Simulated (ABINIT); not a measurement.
TaRu: phonon calculation (part 1 of 2)

- system: TaRu (Cmmm, 2 atoms in the cell)
- method: Kohn-Sham DFT of a periodic cell, LDA, PseudoDojo NC SR LDA v0.4.1 standard, no spin polarisation (ABINIT 10.8.3)

The structure derives from a Materials Project entry.

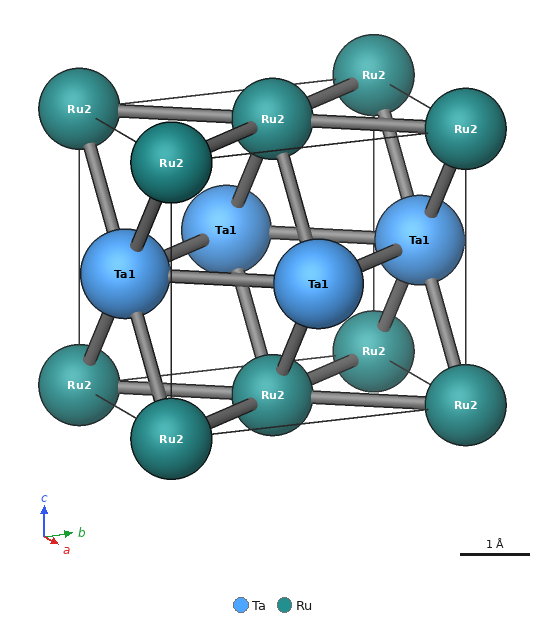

Fig. 1: The structure (ball-and-stick view of the cell 2 times as large as that of the calculation, set on its symmetry axes, seen slightly off an axis; atoms are numbered from 1 in the order of the input). An atom can appear more than once, as a periodic image.

**Summary**

```csv
quantity,value
outcome,converged
space group (tolerance 0.01 Å),Cmmm (65)
electrons treated,29
free energy,−4525.3564 eV
gap on the k-point mesh,none (metallic)
pressure,−16.07 GPa
largest force (length of the vector),under 0.001 eV/Å
hardware,"4 threads of Arm Neoverse V2, 24 GiB of memory available, shared host"
wall time,6.9 min (CPU time 28 min)
peak memory,1.2 GiB
```

**Notes**

Points of doubt noted for this run: cutoff too low for stress. Spin–orbit coupling is left out, which matters for Ta. The cell is under a tension of 16.1 GPa at this level, so it is not at its volume of zero pressure.

**Input**
```
ndtset 2

pp_dirpath "./"
pseudos "Ta.upf, Ru.upf"

acell 3*1.0
rprim
     3.1258375567    -4.4250072599     0.0000000000
     3.1258375567     4.4250072599     0.0000000000
     0.0000000000     0.0000000000     7.8658394848
ntypat 2
znucl 73 44
natom 2
typat 1 2
chkprim 0
chksymtnons 0
tolsym 1.0e-6
xred
            1/2            1/2            1/2
            0.0            0.0            0.0

ecut 952.398519 eV

ngkpt 12 12 8
nshiftk 1
shiftk 0.0 0.0 0.0

ixc 7

nband 23
occopt 3
tsmear 0.00499791

nstep 80

prteig 0
prtebands 0
prtwf 0
prtden 0
prtpot 0

kptopt1 1
tolvrs1 1.0e-15
prtwf1 1
tolwfr1 1.0e-14
nbdbuf1 4
nline1 6

rfphon2 1
rfatpol2 1 2
rfdir2 1 1 1
getwfk2 1
kptopt2 2
nqpt2 1
qpt2 0.0 0.0 0.0
tolvrs2 1.0e-8
```

**File mrgddb.in**
```
merged_DDB
TaRu
2
runo_DS1_DDB
runo_DS2_DDB
```

**File anaddb.abi**
```
ddb_filepath "merged_DDB"
output_file "anaddb.abo"
outdata_prefix "ana"
asr 1
chneut 0
dipdip 0
dieflag 0
enunit 0
eivec 1
nph1l 1
qph1l 0.0 0.0 0.0 1.0
```

Launch command:
```bash
mpirun --bind-to none -np 4 abinit run.abi > log 2>&1
mrgddb < mrgddb.in > mrgddb.log 2>&1
anaddb anaddb.abi > anaddb.log 2>&1
```

**What the program printed**
```
.Version 10.8.3 of ABINIT
 DATASET    1 : space group Cm m m (# 65); Bravais oC (1-face-center ortho.)
================================================================================
 Values of the parameters that define the memory need for DATASET  1.
     intxc =       0    ionmov =       0      iscf =       7    lmnmax =       8
     lnmax =       8     mgfft =      45  mpssoang =       4    mqgrid =    3001
     natom =       2  nloc_mem =       1    nspden =       1   nspinor =       1
    nsppol =       1      nsym =       8    n1xccc =    2501    ntypat =       2
    occopt =       3   xclevel =       1
       mpw =        2172          nfft =       40500          nkpt =         215
================================================================================
================================================================================

 DATASET    2 : space group Cm m m (# 65); Bravais oC (1-face-center ortho.)
================================================================================
 Values of the parameters that define the memory need for DATASET  2 (RF).
     intxc =       0      iscf =       7    lmnmax =       8     lnmax =       8
     mgfft =      45  mpssoang =       4    mqgrid =    3001     natom =       2
  nloc_mem =       1    nspden =       1   nspinor =       1    nsppol =       1
      nsym =       8    n1xccc =    2501    ntypat =       2    occopt =       3
   xclevel =       1
      nfft =       40500          nkpt =         580
================================================================================
================================================================================

--------------------------------------------------------------------------------
------------- Echo of variables that govern the present computation ------------
--------------------------------------------------------------------------------
 -outvars: echo values of preprocessed input variables --------
            acell      1.0000000000E+00  1.0000000000E+00  1.0000000000E+00 Bohr
              amu      1.80947900E+02  1.01070000E+02
          chkprim           0
      chksymtnons           0
             ecut      3.50000000E+01 Hartree
           getwfk1          0
           getwfk2          1
                       outvar_i_n : Printing only first  50 k-points.
              ixc           7
           jdtset        1    2
                       outvar_i_n : Printing only first  50 k-points.
           kptopt1          1
           kptopt2          2
         kptrlatt       12    0    0      0   12    0      0    0    8
          kptrlen      6.29267159E+01
            natom           2
            nband1         23
            nband2         23
           nbdbuf1          4
           nbdbuf2          2
           ndtset           2
            ngfft          30      30      45
             nkpt1        215
             nkpt2        580
            nline1          6
            nline2          4
             nqpt1          0
             nqpt2          1
            nstep          80
             nsym           8
           ntypat           2
                       prtocc : prtvol=0, do not print more k-points.
                       prtocc : prtvol=0, do not print more k-points.
           occopt           3
        optdriver1          0
        optdriver2          1
           prtden           0
        prtebands           0
           prteig           0
            prtwf1          1
            prtwf2          0
           rfphon1          0
           rfphon2          1
            rprim      3.1258375567E+00 -4.4250072599E+00  0.0000000000E+00
                       3.1258375567E+00  4.4250072599E+00  0.0000000000E+00
                       0.0000000000E+00  0.0000000000E+00  7.8658394848E+00
          spgroup          65
           tolsym      1.00000000E-06
           tolvrs1     1.00000000E-15
           tolvrs2     1.00000000E-08
           tolwfr1     1.00000000E-14
           tolwfr2     0.00000000E+00
           tsmear      4.99791000E-03 Hartree
            typat      1  2
                       outvars : Printing only first  50 k-points.
           xangst      1.6541219989E+00  2.4969377261E-17  2.0812114986E+00
                       0.0000000000E+00  0.0000000000E+00  0.0000000000E+00
            xcart      3.1258375567E+00  4.7185284557E-17  3.9329197424E+00
                       0.0000000000E+00  0.0000000000E+00  0.0000000000E+00
             xred      5.0000000000E-01  5.0000000000E-01  5.0000000000E-01
                       0.0000000000E+00  0.0000000000E+00  0.0000000000E+00
            znucl       73.00000   44.00000

================================================================================

 chkinp: Checking input parameters for consistency, jdtset=   1.

 chkinp: Checking input parameters for consistency, jdtset=   2.

================================================================================
== DATASET  1 ==================================================================

--- !DatasetInfo
iteration_state: {dtset: 1, }
dimensions: {natom: 2, nkpt: 215, mband: 23, nsppol: 1, nspinor: 1, nspden: 1, mpw: 2172, }
cutoff_energies: {ecut:  35.0, pawecutdg:  -1.0, }
electrons: {nelect:   2.90000000E+01, charge:   0.00000000E+00, occopt:   3.00000000E+00, tsmear:   4.99791000E-03, }
meta: {optdriver: 0, ionmov: 0, optcell: 0, iscf: 7, paral_kgb: 0, }
...

 Exchange-correlation functional for the present dataset will be:
  LDA: Perdew-Wang 92 LSD fit to Ceperley-Alder data - ixc=7
  J.P.Perdew and Y.Wang, PRB 45, 13244 (1992)

 Real(R)+Recip(G) space primitive vectors, cartesian coordinates (Bohr,Bohr^-1):
 R(1)=  3.1258376 -4.4250073  0.0000000  G(1)=  0.1599571 -0.1129942  0.0000000
 R(2)=  3.1258376  4.4250073  0.0000000  G(2)=  0.1599571  0.1129942  0.0000000
 R(3)=  0.0000000  0.0000000  7.8658395  G(3)=  0.0000000  0.0000000  0.1271320
 Unit cell volume ucvol=  2.1759828E+02 bohr^3
 Angles (23,13,12)=  9.00000000E+01  9.00000000E+01  1.09525018E+02 degrees

 getcut: wavevector=  0.0000  0.0000  0.0000  ngfft=  30  30  45
         ecut(hartree)=     35.000   => boxcut(ratio)=   2.07925

--- Pseudopotential description ------------------------------------------------
- pspini: atom type   1  psp file is ./Ta.upf
  73.00000  13.00000  180309                  znucl, zion, pspdat
12 -1012 3 -1 1432                            pspcod,pspxc,lmax,lloc,mmax
     nproj     2     2     2     2

- pspini: atom type   2  psp file is ./Ru.upf
  44.00000  16.00000  180309                  znucl, zion, pspdat
12 -1012 2 -1 1548                            pspcod,pspxc,lmax,lloc,mmax
     nproj     2     2     2     0

   1.21677768E+03                                ecore*ucvol(ha*bohr**3)
--------------------------------------------------------------------------------

================================================================================

--- !BeginCycle
iteration_state: {dtset: 1, }
solver: {iscf: 7, nstep: 80, nline: 6, wfoptalg: 0, }
tolerances: {tolwfr: 1.00E-14, tolvrs: 1.00E-15, }
...

     iter   Etot(hartree)      deltaE(h)  residm     vres2
 ETOT  1  -166.03531021019    -1.660E+02 9.231E-02 1.118E+03
 ETOT  2  -164.35247449214     1.683E+00 1.318E-04 1.133E+04
 ETOT  3  -166.29269952760    -1.940E+00 8.474E-03 5.934E+01
 ETOT  4  -166.30347180516    -1.077E-02 5.257E-05 1.771E+00
 ETOT  5  -166.30377576135    -3.040E-04 2.963E-06 1.707E-02
 ETOT  6  -166.30378051446    -4.753E-06 1.234E-07 7.775E-03
 ETOT  7  -166.30378166882    -1.154E-06 9.364E-09 5.637E-04
 ETOT  8  -166.30378174662    -7.781E-08 2.647E-10 2.703E-05
 ETOT  9  -166.30378175096    -4.342E-09 2.439E-11 2.873E-07
 ETOT 10  -166.30378175101    -4.363E-11 1.914E-13 1.180E-09
 ETOT 11  -166.30378175101     1.307E-12 9.921E-15 1.057E-11
 ETOT 12  -166.30378175101    -4.150E-12 9.886E-15 5.624E-14
 ETOT 13  -166.30378175101     1.450E-12 9.866E-15 1.470E-15
 ETOT 14  -166.30378175101    -5.684E-14 9.861E-15 1.099E-17

 At SCF step   14  max residual=  9.86E-15 < tolwfr=  1.00E-14 AND vres2   =  1.10E-17 < tolvrs=  1.00E-15 =>converged.

 Cartesian components of stress tensor (hartree/bohr^3)
  sigma(1 1)=  5.01144016E-04  sigma(3 2)=  0.00000000E+00
  sigma(2 2)=  5.73039852E-04  sigma(3 1)=  0.00000000E+00
  sigma(3 3)=  5.64212915E-04  sigma(2 1)=  0.00000000E+00

--- !ResultsGS
iteration_state: {dtset: 1, }
comment   : Summary of ground state results
lattice_vectors:
- [  3.1258376,  -4.4250073,   0.0000000, ]
- [  3.1258376,   4.4250073,   0.0000000, ]
- [  0.0000000,   0.0000000,   7.8658395, ]
lattice_lengths: [   5.41771,    5.41771,    7.86584, ]
lattice_angles: [ 90.000,  90.000, 109.525, ] # degrees, (23, 13, 12)
lattice_volume:   2.1759828E+02
convergence: {deltae: -5.684E-14, res2:  1.099E-17, residm:  9.861E-15, diffor: null, }
etotal    :  -1.66303782E+02
entropy   :   0.00000000E+00
fermie    :   5.48955105E-01
cartesian_stress_tensor: # hartree/bohr^3
- [  5.01144016E-04,   0.00000000E+00,   0.00000000E+00, ]
- [  0.00000000E+00,   5.73039852E-04,   0.00000000E+00, ]
- [  0.00000000E+00,   0.00000000E+00,   5.64212915E-04, ]
pressure_GPa:  -1.6068E+01
xred      :
- [  5.0000E-01,   5.0000E-01,   5.0000E-01, Ta]
- [  0.0000E+00,   0.0000E+00,   0.0000E+00, Ru]
cartesian_forces: # hartree/bohr
- [ -0.00000000E+00,  -0.00000000E+00,  -0.00000000E+00, ]
- [ -0.00000000E+00,  -0.00000000E+00,  -0.00000000E+00, ]
force_length_stats: {min:   0.00000000E+00, max:   0.00000000E+00, mean:   0.00000000E+00, }
...

 Integrated electronic density in atomic spheres:
 ------------------------------------------------
 Atom  Sphere_radius  Integrated_density
    1        2.00000          9.24408795
    2        2.00000         12.89875669
================================================================================

 ----iterations are completed or convergence reached----

 Mean square residual over all n,k,spin=   98.978E-17; max=  98.609E-16
 reduced coordinates (array xred) for    2 atoms
       0.500000000000      0.500000000000      0.500000000000
       0.000000000000      0.000000000000      0.000000000000
 rms dE/dt=  0.0000E+00; max dE/dt=  0.0000E+00; dE/dt below (all hartree)
    1       0.000000000000      0.000000000000      0.000000000000
    2       0.000000000000      0.000000000000      0.000000000000

 cartesian coordinates (angstrom) at end:
    1      1.65412199886818     0.00000000000000     2.08121149857666
    2      0.00000000000000     0.00000000000000     0.00000000000000

 cartesian forces (hartree/bohr) at end:
    1     -0.00000000000000    -0.00000000000000    -0.00000000000000
    2     -0.00000000000000    -0.00000000000000    -0.00000000000000
 frms,max,avg= 0.0000000E+00 0.0000000E+00   0.000E+00  0.000E+00  0.000E+00 h/b

 cartesian forces (eV/Angstrom) at end:
    1     -0.00000000000000    -0.00000000000000    -0.00000000000000
    2     -0.00000000000000    -0.00000000000000    -0.00000000000000
 frms,max,avg= 0.0000000E+00 0.0000000E+00   0.000E+00  0.000E+00  0.000E+00 e/A
 length scales=  1.000000000000  1.000000000000  1.000000000000 bohr
              =  0.529177210544  0.529177210544  0.529177210544 angstroms
 Fermi (or HOMO) energy (hartree) =   0.54896   Average Vxc (hartree)=  -0.51029
 Eigenvalues (hartree) for nkpt= 215  k points:
 kpt#   1, nband= 23, wtk=  0.00087, kpt=  0.0000  0.0000  0.0000 (reduced coord)
  -2.11612   -1.94712   -1.02019   -1.01166   -1.00544   -0.71727   -0.70197   -0.69616
   0.24761    0.34870    0.41499    0.45063    0.48966    0.53636    0.53668    0.58451
   0.64140    0.67675    0.68334    0.76933    0.96121    1.01056    1.10078
      occupation numbers for kpt#   1
   2.00000    2.00000    2.00000    2.00000    2.00000    2.00000    2.00000    2.00000
   2.00000    2.00000    2.00000    2.00000    1.99999    1.85108    1.84189    0.00163
   0.00000    0.00000    0.00000    0.00000    0.00000    0.00000    0.00000
 prteigrs : prtvol=0 or 1, do not print more k-points.

--- !EnergyTerms
iteration_state     : {dtset: 1, }
comment             : Components of total free energy in Hartree
kinetic             :  4.96902018510436E+01
hartree             :  2.39707149423844E+01
xc                  : -3.16868321372328E+01
Ewald energy        : -1.27702924750948E+02
psp_core            :  5.59185326579279E+00
local_psp           : -9.81776814925790E+01
non_local_psp       :  1.20157236577103E+01
internal            : -1.66298944663829E+02
'-kT*entropy'       : -4.83708718111538E-03
total_energy        : -1.66303781751010E+02
total_energy_eV     : -4.52535643939405E+03
band_energy         : -1.27560029336220E+01
...

 Cartesian components of stress tensor (hartree/bohr^3)
  sigma(1 1)=  5.01144016E-04  sigma(3 2)=  0.00000000E+00
  sigma(2 2)=  5.73039852E-04  sigma(3 1)=  0.00000000E+00
  sigma(3 3)=  5.64212915E-04  sigma(2 1)=  0.00000000E+00

-Cartesian components of stress tensor (GPa)         [Pressure= -1.6068E+01 GPa]
- sigma(1 1)=  1.47441660E+01  sigma(3 2)=  0.00000000E+00
- sigma(2 2)=  1.68594145E+01  sigma(3 1)=  0.00000000E+00
- sigma(3 3)=  1.65997171E+01  sigma(2 1)=  0.00000000E+00
```
